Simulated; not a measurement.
# Calculations on ZnSe

### Scan

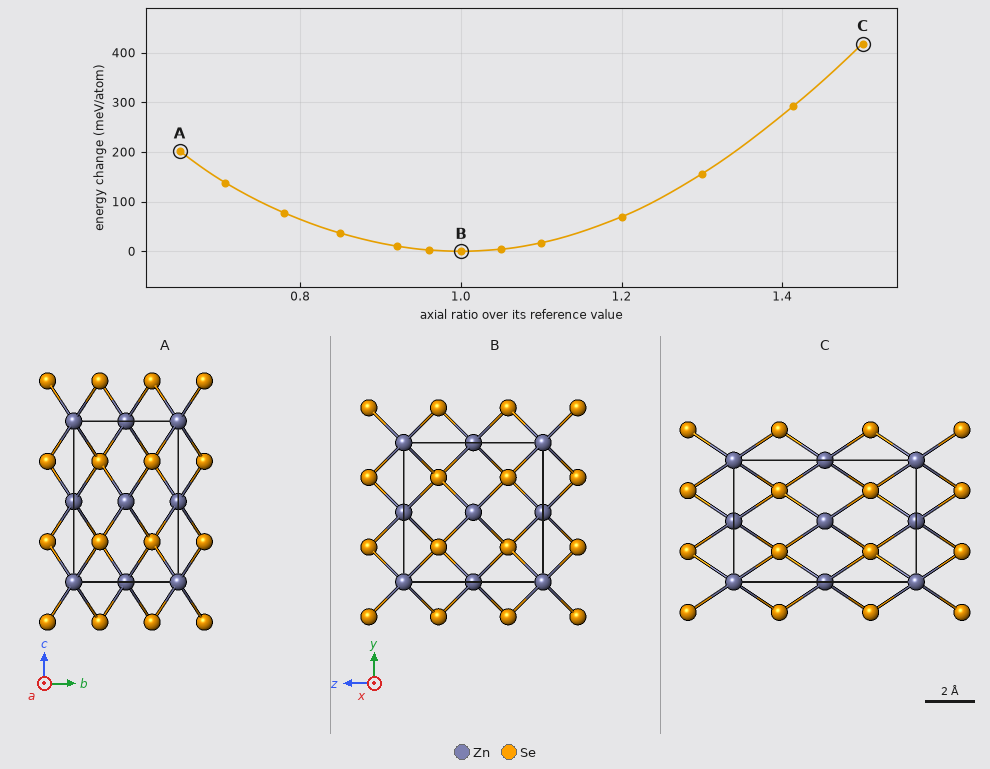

Energy scan for solid ZnSe (F-43m), in which the ratio of the cell's length along z to its lengths across, counted as 1 for the reference, is changed at fixed volume (a tetragonal or Bain path), with the atoms kept at their fractional coordinates. x, y and z are the Cartesian axes of the input. The lettered frames are marked on the plot. A ball-and-stick model of the conventional cell (4 times the calculation's cell), seen along the a axis. Lengths and directions refer to the drawn axes.

Computed with DFT PBE, scalar-relativistic, plane waves, PAW. Set-up: plane-wave cutoff 420 eV; k-point mesh 10 × 10 × 10; occupations gaussian; smearing width 0.05 eV; no spin polarisation. Energies (free energies at the smearing named) are counted from the relaxed crystal.

### Read off the main features of the energy profile.

The lowest computed point lies at the relative ratio 1.00 (0 meV/atom). At the ends of the scan the energy is 202 meV/atom (0.65) and 418 meV/atom (1.50). The distortion takes the space group from F-43m to I-4m2. At the relative ratio 1.50 the cell of the drawing goes a 5.732 → 5.007 Å, b 5.732 → 7.511 Å, c 5.732 → 5.007 Å. The band gap on the mesh, 1.15 eV in the reference, closes at 0.65, 1.414, 1.50.

The computed points:

```tsv
axial ratio over its reference value	energy change (meV/atom)
0.650	202
0.707	138
0.780	78
0.850	37
0.920	11
0.960	3
1.000	0
1.050	4
1.100	17
1.200	69
1.300	156
1.414	293
1.500	418
```

### Scan

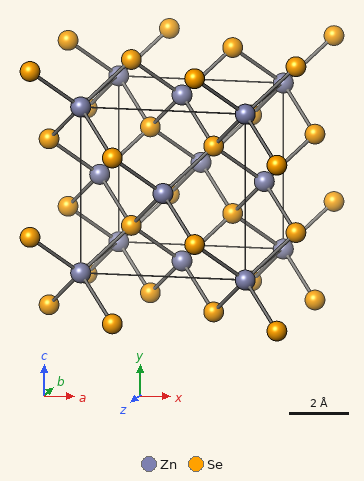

Energy scan for crystalline ZnSe (F-43m), in which the cell is strained in shear in the xy plane, with the atoms kept at their fractional coordinates. x, y and z are the Cartesian axes of the input. The picture shows the reference cell. The picture is a ball-and-stick view of the conventional cell (4 times the calculation's cell), seen slightly off an axis. Lengths and directions refer to the drawn axes.

The calculation used DFT PBE, scalar-relativistic, plane waves, PAW. Set-up: plane-wave cutoff 420 eV; k-point mesh 8 × 8 × 8; occupations gaussian; smearing width 0.05 eV; no spin polarisation. Energies (free energies at the smearing named) are counted from the relaxed crystal.

```
CELL_PARAMETERS angstrom
0.00000 2.86592 2.86592
2.86592 0.00000 2.86592
2.86592 2.86592 0.00000
ATOMIC_POSITIONS crystal
Zn 0.00000 0.00000 0.00000
Se 0.75000 0.75000 0.75000
```

Q: What energies does the calculation give (the strain: −0.040, −0.030, −0.020, −0.010, 0.000, 0.005, 0.010, 0.015, 0.020, 0.025, 0.030, 0.035, 0.040)?

A:
| engineering shear strain | E − E(ref) (meV/atom) |
| --- | --- |
| −0.040 | 6.05 |
| −0.030 | 3.40 |
| −0.020 | 1.51 |
| −0.010 | 0.38 |
| 0.000 | 0.00 |
| 0.005 | 0.10 |
| 0.010 | 0.38 |
| 0.015 | 0.85 |
| 0.020 | 1.51 |
| 0.025 | 2.36 |
| 0.030 | 3.40 |
| 0.035 | 4.63 |
| 0.040 | 6.05 |

Points that are alike by symmetry were computed once.

The lowest computed point lies at the strain 0.00 (0.00 meV/atom). The end points stand at 6.05 meV/atom (−0.04) and 6.05 meV/atom (0.04). The curvature at zero strain, (1/V) d²E/dε², is about 51 GPa; it is C₆₆ with clamped ions. The distortion takes the space group from F-43m to Imm2. At the strain −0.04 the cell of the drawing goes a 5.732 → 5.733 Å, c 5.732 → 5.733 Å, β 90.0° → 92.3°.

The computed profile (hollow markers are points alike by symmetry):

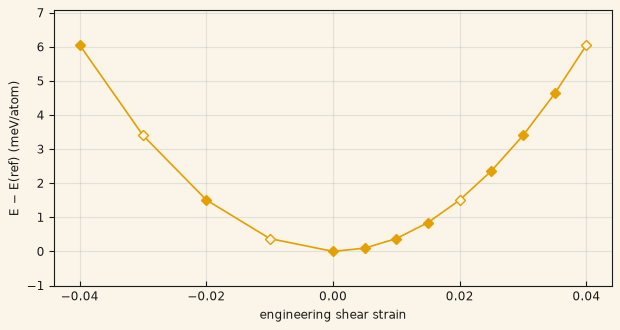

### One mode

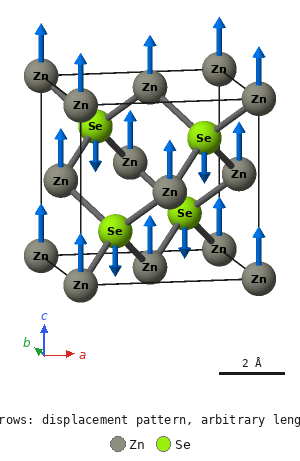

One vibrational mode of crystalline ZnSe at the zone centre. The blue arrows give the relative displacements of the atoms. A ball-and-stick model of the conventional cell (4 times the calculation's cell), seen slightly off an axis. Lengths and directions refer to the drawn axes.

Method: DFT r2SCAN, scalar-relativistic, plane waves, PAW. Settings: plane-wave cutoff 500 eV; k-point mesh 8 × 8 × 8; occupations gaussian; smearing width 0.05 eV; no spin polarisation.

Frequencies are those without the non-analytic (LO–TO) term.

**Give the symmetry, activity and frequency of this mode.**

This is the T₂ mode (triply degenerate; one member of the set is drawn) at 6.12 THz, the only optical level, infrared- and Raman-active by symmetry. The Zn sublattice moves against the Se sublattice, along c; the kinetic energy is shared as Zn 55 %, Se 45 %.

Wall-clock times, where recorded: PBE single point (22 runs, 2 atoms), 1.2 to 2.5 s each on 1 to 2 threads; r2SCAN phonon run, 33 s on 2 threads. They ran on various AMD EPYC, Arm Neoverse and Intel Xeon processors. Launch command of the longest: `dft run input.yaml --threads 2 --pin off --max-ram 5120MiB --backend cpu --events-out ev --progress --plain --runs-dir out`. The times give a sense of scale, and aren't a controlled comparison. The hosts were shared with other jobs. The program was a development build.
